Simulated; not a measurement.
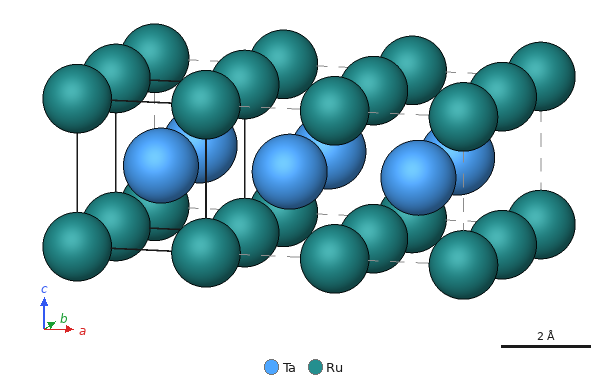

A spheres-only rendering, viewed slightly off an axis. A 3×2×1 array of cells is drawn; the simulation cell has the solid edges.

Input deck:
```yaml
crystal:
  lattice:
    - [3.0433954986, 0.0, 0.0]
    - [0.0, 3.0433954986, 0.0]
    - [0.0, 0.0, 3.3936028353]
  atoms:
    - { symbol: Ta, position: [0.5, 0.5, 0.5] }
    - { symbol: Ru, position: [0.0, 0.0, 0.0] }
basis:
  ecutwfc: 500
kpoints:
  mp_grid: { grid: [12, 12, 10] }
hamiltonian:
  xc: r2scan
scf:
  occupations: { method: gaussian, width: 0.15 }
output:
  forces: true
  stress: true
  eigenvalues: true
  write_density: true
  write_potential: true
  elf: true
  volumetric_format: npy
```
Run as:
```sh
dft run input.yaml --threads 1 --pin off --max-ram 2560MiB --backend cpu --events-out ev --progress --plain --runs-dir out
```

Results below were computed with an electronic-structure code, DFT r2SCAN, scalar-relativistic, plane waves, PAW; the settings were an energy cutoff of 500 eV, a 12×12×10 sampling of the Brillouin zone, Gaussian smearing of 0.15 eV, no spin polarisation.

Classify it as metallic or gapped, with the value.

Answer. No gap: in this calculation bands cross the Fermi level.

What is the computed pressure?

Answer. The computed pressure is 0.2 GPa (compressed: it would expand).

Its origin is a structure as deposited in the Crystallography Open Database. Earlier steps of the study may have refined or changed the cell and positions. An electronic-structure calculation with the program was run on it.

Cost: the r2SCAN single point behind this (2 atoms in its input) took 6.2 s of wall time on one thread of AMD EPYC 9R45 (Zen 5), with a peak memory of 0.5 GiB. The host was shared, and the program was a development build.
